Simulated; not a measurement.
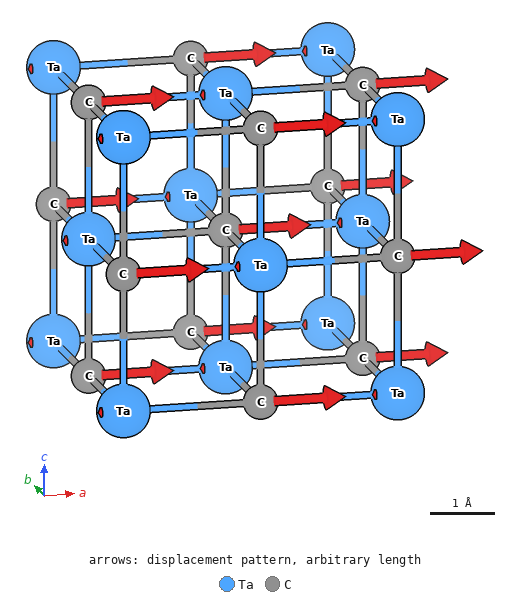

The lowest optical mode of a crystal of TaC, space group Fm-3m (No. 225), at the zone centre. The red arrows give the relative displacements of the atoms. Style: ball-and-stick. Shown: the conventional cell (4 times the calculation's cell), slightly off an axis. Lengths and directions refer to the drawn axes.

All numbers below come from DFT PBEsol, scalar-relativistic, plane waves, PAW. Settings: plane-wave cutoff 420 eV; k-point mesh 16 × 16 × 16; occupations fermi dirac; smearing width 0.15 eV; no spin polarisation.

The frequencies depend somewhat on the k-mesh and the smearing.

Is this crystal at a minimum with respect to the drawn distortion?

Yes: this softest mode has a real frequency, and so have all others here. That speaks for this wave vector alone: the rest of the zone isn't judged here. This is the T₁u mode (triply degenerate; one member of the set is drawn) at 16.8 THz, the only optical level, infrared-active by symmetry. The C sublattice moves against the Ta sublattice, along a; it stretches short C–Ta bonds (2.22 Å); the kinetic energy is shared as C 94 %, Ta 6 %. In this calculation the crystal has no gap, so free carriers would screen its infrared response.

The PBEsol phonon run behind this took 33 s of wall time on one thread of Arm Neoverse V1, with a peak memory of 0.58 GiB. The command was `dft run input.yaml --threads 1 --pin off --max-ram 4096MiB --backend cpu --events-out ev --progress --plain --runs-dir out`. The host was shared with other jobs. The program was a development build.
